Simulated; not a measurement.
Geometry relaxation, with input and output: TiS$_{2}$ (part 2 of 2)

The same run, continued: TiS$_{2}$ (slab, 12 atoms in the cell); DFT PBE+D3(BJ), scalar-relativistic, plane waves, PAW, no spin polarisation; cutoff 420 eV, 3×3×1 k-mesh, Gaussian smearing of 0.1 eV. The structure derives from an entry of the Crystallography Open Database. The input holds or restrains some coordinates. It belongs to a series of runs on one base structure; here: clean slab, lower planes held.

Geometry of the input (Å; fractional positions):
```
6.7177  0.0000  0.0000
-3.3589  5.8177  0.0000
0.0000  0.0000  18.8582
S  0.3333  0.1667  0.4242
S  0.3333  0.6667  0.4242
S  0.8333  0.1667  0.4242
S  0.8333  0.6667  0.4242
Ti 0.0000  0.0000  0.5000
Ti 0.0000  0.5000  0.5000
Ti 0.5000  0.0000  0.5000
Ti 0.5000  0.5000  0.5000
S  0.1667  0.3333  0.5758
S  0.1667  0.8333  0.5758
S  0.6667  0.3333  0.5758
S  0.6667  0.8333  0.5758
```

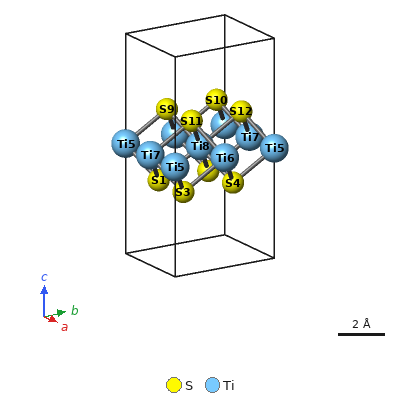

The geometry at step 2 of the log (ball-and-stick view of the cell of the calculation, with the vacuum cut short, seen slightly off an axis; atoms are numbered from 1 in the order of the input).

```
WARN: The input density's exchange-correlation potential varies sharply where the density is thin. Do not read a vacuum level from v_tot or v_xc, or from such a field of the output density. On a cell that repeats whose density bears no net charge and no dipole along the vacuum's axis use v_es (v_loc + v_h of the components); under efield.dipole_correction with no amplitude use v_es + v_field, which holds any external_charges[].barrier, or the levels of the report's work_function block, which leave it out; under a non-zero efield.amplitude the vacuum is tilted and has no level; on a cell that repeats and bears such a dipole with no correction it is tilted too, and efield.dipole_correction with no amplitude gives each side of its ramp a level where efield: is served; in a cell that repeats whose density bears a net charge (total_charge, or a fill off its count) it is curved and has none; of a slab under crystal.periodic whose density bears no net charge use v_es, which has a level on each side, short of where the two are joined; of another it falls or rises all the way out and has none; of a slab beside external_charges read slab_vacuum_level instead, which it has where they leave it neutral. The grid or the basis barely resolves most such structure, and the values can differ between equally converged runs; as a rule a tighter scf.convergence.dr2_threshold does not remove it. Where the density itself ripples (under the LDA too) a higher basis.ecutwfc lessens it. The files hold the spikes' plane waves up to the density's cutoff. Files: v_tot and the like, and their columns of v_z.tsv (output.write_potential); v_xc and the like, and their columns of v_comp_z.tsv (output.write_potential_components); where files of the output density stand in their place, no point of their own thin density is over the threshold below, and this is of outcome.potential() and, of a run that writes arrays (npy), the arrays of these names. Measured: with its Gaussian average of σ = 0.25 Å subtracted twice, the exchange-correlation potential is over 0.1 eV at 82 of the grid points where the equally averaged density (valence and model cores) is under 1e-3 e/Å³, and 0.116 eV at the most among them, at an averaged density of 6.2e-9 e/Å³. See output.write_potential in the manual, Limitations
SCF converged after 3 iterations
Free energy (F): -17233.976910 eV
Harris-Foulkes:  -17233.976910 eV  (|F-HF|=1.15e-7)
Internal energy: -17233.949879 eV  (E = F + TS)
E sigma→0 (E₀):  -17233.963394 eV
Entropy (-TS):   -0.027031 eV (-2.253 meV/atom)
Fermi energy:    -1.499535 eV
Dipole field:    D = -0.000026 V/Å  (p = -0.000106 e·Å, saw-weighted, corrected)
Work function:   Φ+ = 5.7184 eV   Φ− = 5.7179 eV
Levels:          The Fermi level and band energies are counted from a zero that moves with the ramp; work functions are not
--- Per-component energies (eV) ---
  E_band       = -1753.721602
  E_kinetic    = 1942.950353
  E_local      = -46608.627083  (includes V_loc(G=0)·N_el)
  E_nonlocal   = 251.240931
  E_hartree    = 22283.312771
  E_xc         = -1169.930632
  E_vxc        = -1191.256037  (∫ρ·V_xc dr)
  E_paw        = -8987.615913  (= ΣΔE_a)
  E_vpaw       = -714.663741  (= ΣTr[D̂ρ^β])
  E_aug_tail   = 0.000537  (compensation charges beyond the density's cutoff)
  E_efield     = 0.000000  (sawtooth field / dipole correction)
  E_vefield    = 0.000034  (∫n·V_field dr)
  E_ewald      = 15058.069050
  E_disp       = -3.349893  (pairwise vdW)
  E_smearing   = -0.027031  (= −TS)
  E_closure    = 0.000000  (closes the sum)
  Σ components = -17233.976910   (vs F -17233.976910, Δ=0.00e0)
--- Forces (eV/Å), atoms counted from 1 ---
  atom   1  S      0.00000000    -0.00000000     0.01655193
  atom   2  S      0.00000000    -0.00000000     0.01655193
  atom   3  S      0.00000000    -0.00000000     0.01655193
  atom   4  S      0.00000000    -0.00000000     0.01655193
  atom   5  Ti    -0.00000000    -0.00000000     0.00091325
  atom   6  Ti    -0.00000000    -0.00000000     0.00091325
  atom   7  Ti    -0.00000000     0.00000000     0.00091325
  atom   8  Ti    -0.00000000     0.00000000     0.00091325
  atom   9  S     -0.00000000     0.00000000    -0.01746663
  atom  10  S     -0.00000000     0.00000000    -0.01746663
  atom  11  S     -0.00000000     0.00000000    -0.01746663
  atom  12  S      0.00000000     0.00000000    -0.01746663
  max |Σ_I F_I| component: 5.82e-6 eV/Å
--- Band table (eV) ---
  k-point 0: bands = ["-59.0858", "-59.0711", "-59.0711", "-59.0711", "-35.4214", "-35.4214", "-35.4214", "-35.3223", "-35.3053", "-35.3053", "-35.3053", "-35.2915", "-35.2915", "-35.2915", "-35.2710", "-35.2710", "-15.1861", "-13.9922", "-13.6621", "-13.6621", "-13.6621", "-13.4188", "-13.4188", "-13.4188", "-6.8547", "-6.8547", "-6.8547", "-6.2396", "-5.6969", "-5.6969", "-5.6969", "-4.4654", "-4.4654", "-4.4654", "-4.2263", "-4.2263", "-4.2263", "-4.1893", "-4.1893", "-3.5212", "-3.5212", "-3.5212", "-3.0827", "-2.8355", "-2.8355", "-2.8355", "-1.5127", "-1.5127", "-1.5127", "-1.4107", "-1.4107", "-0.9986", "-0.9986", "-0.4771", "0.1137", "0.1137", "0.1137", "0.5420", "0.5420", "0.5420"]
  k-point 1: bands = ["-59.0822", "-59.0748", "-59.0711", "-59.0711", "-35.4019", "-35.4019", "-35.3843", "-35.3251", "-35.3251", "-35.3148", "-35.3088", "-35.2992", "-35.2967", "-35.2915", "-35.2915", "-35.2796", "-14.8581", "-14.0890", "-13.8759", "-13.6379", "-13.6379", "-13.6175", "-13.4644", "-13.4644", "-6.3260", "-6.3260", "-5.9799", "-5.8647", "-5.6966", "-5.6966", "-5.4465", "-4.9935", "-4.8428", "-4.5141", "-4.5141", "-4.3428", "-4.3428", "-4.1101", "-4.1002", "-3.9800", "-3.9800", "-3.4511", "-3.4511", "-3.3144", "-3.0767", "-2.8158", "-2.5883", "-2.3216", "-1.3389", "-0.9371", "-0.7132", "-0.7132", "-0.1719", "0.0238", "0.0898", "0.0898", "0.1161", "0.3839", "0.3839", "0.4057"]
  k-point 2: bands = ["-59.0767", "-59.0767", "-59.0767", "-59.0693", "-35.3750", "-35.3750", "-35.3582", "-35.3582", "-35.3582", "-35.3043", "-35.3043", "-35.3043", "-35.2986", "-35.2986", "-35.2986", "-35.2878", "-14.2989", "-14.2989", "-14.2989", "-13.6901", "-13.6901", "-13.6901", "-13.3896", "-13.3893", "-5.7696", "-5.7693", "-5.6252", "-5.5387", "-5.5387", "-5.5387", "-5.2929", "-5.2929", "-5.2929", "-4.8204", "-4.8204", "-4.8204", "-4.2757", "-3.9959", "-3.9958", "-3.9593", "-3.9593", "-3.9593", "-3.5738", "-3.5738", "-3.5738", "-2.6781", "-2.6781", "-2.6781", "-0.6992", "-0.6992", "-0.6992", "-0.2178", "-0.1983", "-0.1983", "-0.1983", "0.1634", "0.1635", "0.4127", "0.4127", "0.4127"]
--- Relaxed structure (3 steps of the walk, 3 accepted, 0 SCFs on fresh bases) ---
  F+E_penalty+E_count = -17233.97691010 eV   max|allowed force component| = 1.747e-2 eV/Å
  atoms:
    - { symbol: S, position: [0.3333333333333334, 0.16666666666666666, 0.42421764250000005] }
    - { symbol: S, position: [0.3333333333333335, 0.6666666666666666, 0.42421764250000005] }
    - { symbol: S, position: [0.8333333333333334, 0.16666666666666666, 0.42421764250000005] }
    - { symbol: S, position: [0.8333333333333334, 0.6666666666666666, 0.42421764250000005] }
    - { symbol: Ti, position: [-3.7606805582114204e-19, -1.8659532805885377e-30, 0.5007239818251125] }
    - { symbol: Ti, position: [2.7755575615628914e-17, 0.49999999999999994, 0.5007239818251125] }
    - { symbol: Ti, position: [0.49999999999999994, 0.0, 0.5007239818251125] }
    - { symbol: Ti, position: [0.5, 0.5, 0.5007239818251125] }
    - { symbol: S, position: [0.16666666666666669, 0.33333333333333337, 0.5772369849622188] }
    - { symbol: S, position: [0.16666666666666669, 0.8333333333333334, 0.5772369849622188] }
    - { symbol: S, position: [0.6666666666666666, 0.33333333333333337, 0.5772369849622188] }
    - { symbol: S, position: [0.6666666666666667, 0.8333333333333335, 0.5772369849622188] }
```

Trajectory as extended XYZ (Å, eV, eV/Å), 3 frames, from step=1 to step=3:
```
12
Lattice="6.7177 0.0000 0.0000 -3.3589 5.8177 0.0000 0.0000 0.0000 18.8582" Properties=species:S:1:pos:R:3:forces:R:3 step=1 energy=-17233.96947
S     1.6794    0.9696    8.0000    0.0000   0.0000  -0.1527
S     0.0000    3.8785    8.0000    0.0000   0.0000  -0.1527
S     5.0383    0.9696    8.0000    0.0000   0.0000  -0.1527
S     3.3589    3.8785    8.0000    0.0000   0.0000  -0.1527
Ti    0.0000    0.0000    9.4291    0.0000   0.0000   0.0000
Ti   -1.6794    2.9089    9.4291    0.0000   0.0000   0.0000
Ti    3.3589    0.0000    9.4291    0.0000   0.0000   0.0000
Ti    1.6794    2.9089    9.4291    0.0000   0.0000   0.0000
S     0.0000    1.9392   10.8582    0.0000   0.0000   0.1527
S    -1.6794    4.8481   10.8582    0.0000   0.0000   0.1527
S     3.3589    1.9392   10.8582    0.0000   0.0000   0.1527
S     1.6794    4.8481   10.8582    0.0000   0.0000   0.1527
12
Lattice="6.7177 0.0000 0.0000 -3.3589 5.8177 0.0000 0.0000 0.0000 18.8582" Properties=species:S:1:pos:R:3:forces:R:3 step=2 energy=-17233.97691
S     1.6794    0.9696    8.0000    0.0000   0.0000   0.0165
S     0.0000    3.8785    8.0000    0.0000   0.0000   0.0165
S     5.0383    0.9696    8.0000    0.0000   0.0000   0.0165
S     3.3589    3.8785    8.0000    0.0000   0.0000   0.0165
Ti    0.0000    0.0000    9.4428    0.0000   0.0000   0.0007
Ti   -1.6794    2.9089    9.4428    0.0000   0.0000   0.0007
Ti    3.3589    0.0000    9.4428    0.0000   0.0000   0.0007
Ti    1.6794    2.9089    9.4428    0.0000   0.0000   0.0007
S     0.0000    1.9392   10.8857    0.0000   0.0000  -0.0174
S    -1.6794    4.8481   10.8857    0.0000   0.0000  -0.0174
S     3.3589    1.9392   10.8857    0.0000   0.0000  -0.0174
S     1.6794    4.8481   10.8857    0.0000   0.0000  -0.0174
12
Lattice="6.7177 0.0000 0.0000 -3.3589 5.8177 0.0000 0.0000 0.0000 18.8582" Properties=species:S:1:pos:R:3:forces:R:3 step=3 energy=-17233.97691
S     1.6794    0.9696    8.0000    0.0000   0.0000   0.0166
S     0.0000    3.8785    8.0000    0.0000   0.0000   0.0166
S     5.0383    0.9696    8.0000    0.0000   0.0000   0.0166
S     3.3589    3.8785    8.0000    0.0000   0.0000   0.0166
Ti    0.0000    0.0000    9.4428    0.0000   0.0000   0.0009
Ti   -1.6794    2.9089    9.4428    0.0000   0.0000   0.0009
Ti    3.3589    0.0000    9.4428    0.0000   0.0000   0.0009
Ti    1.6794    2.9089    9.4428    0.0000   0.0000   0.0009
S     0.0000    1.9392   10.8857    0.0000   0.0000  -0.0175
S    -1.6794    4.8481   10.8857    0.0000   0.0000  -0.0175
S     3.3589    1.9392   10.8857    0.0000   0.0000  -0.0175
S     1.6794    4.8481   10.8857    0.0000   0.0000  -0.0175
```

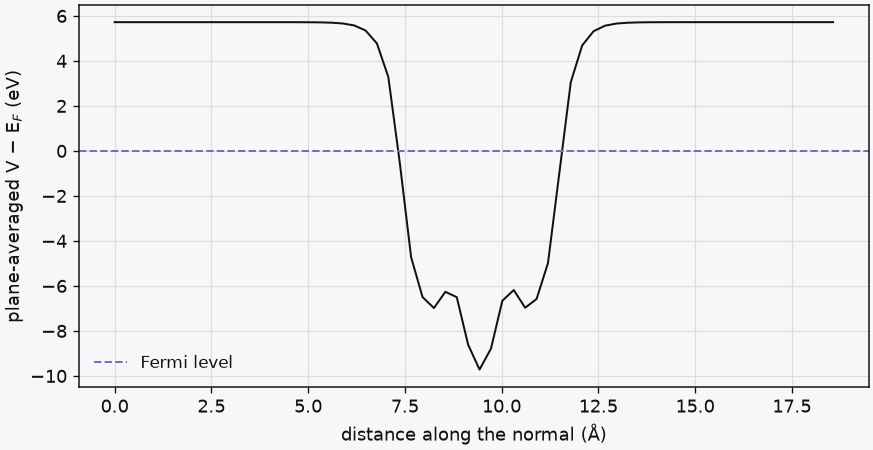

Plane average of the electrostatic potential energy of an electron across the cell, from the Fermi level. The vacuum level lies 5.72 eV above the Fermi level.

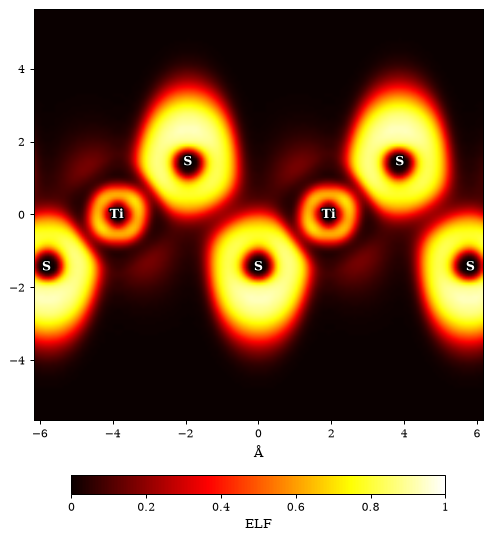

ELF on the (110) plane of the calculation cell, a cut from vacuum to vacuum. Ti–S (2.42 Å): the ELF is about 0.50 at the midpoint. The strong features right at Ti lie inside the PAW spheres (semicore, d or f shells) and say nothing about bonding. The plotted fields are those of the smooth pseudo-waves, so they aren't physical inside the PAW spheres.

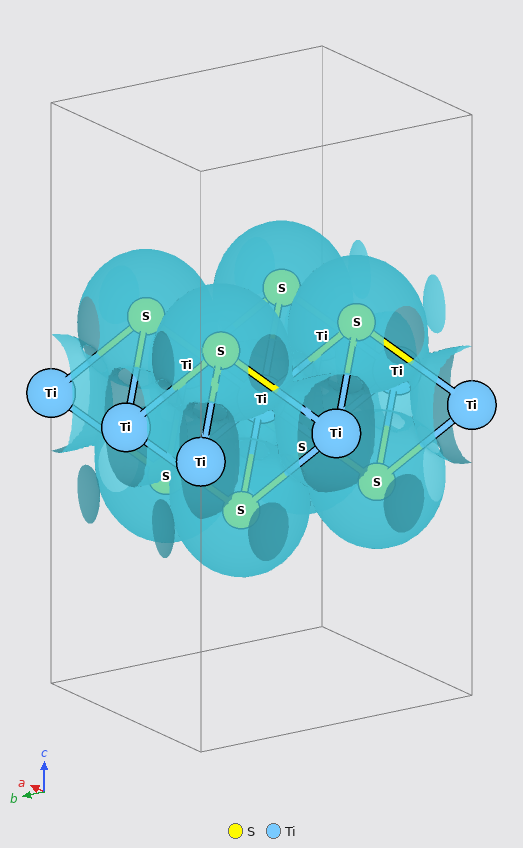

Isosurface of the valence pseudo-density at 0.4 e/Å³ (cyan), seen at an oblique angle. Sticks mark near contacts. At this value the density is joined into sheets; it holds about 75 % of the electrons treated as valence (semicore included). On the grid the lowest density along these lines, outside the cores, is 0.46 e/Å³ (Ti–S, 2.42 Å).

Summary:

| quantity | value |
| --- | --- |
| outcome | converged under the restraints of the input |
| electrons treated | 96 |
| free energy | −17233.9769 eV |
| work function, top face | 5.72 eV |
| work function, bottom face | 5.72 eV |
| Fermi energy | −1.500 eV |
| gap on the k-point mesh | none (metallic) |
| final volume | 737.01 Å³ |
| work function (upper face) | 5.72 eV |
| largest force (length of the vector) at the end, held atoms and coordinates included | 0.017 eV/Å |
| hardware | 4 threads of Intel Xeon (Sapphire Rapids), 16 GiB of memory available, shared host |
| wall time | 6 s (CPU time 22 s) |
| peak memory | 1 GiB |

Remarks:

The program warns: the exchange-correlation potential is rough where the density is thin.
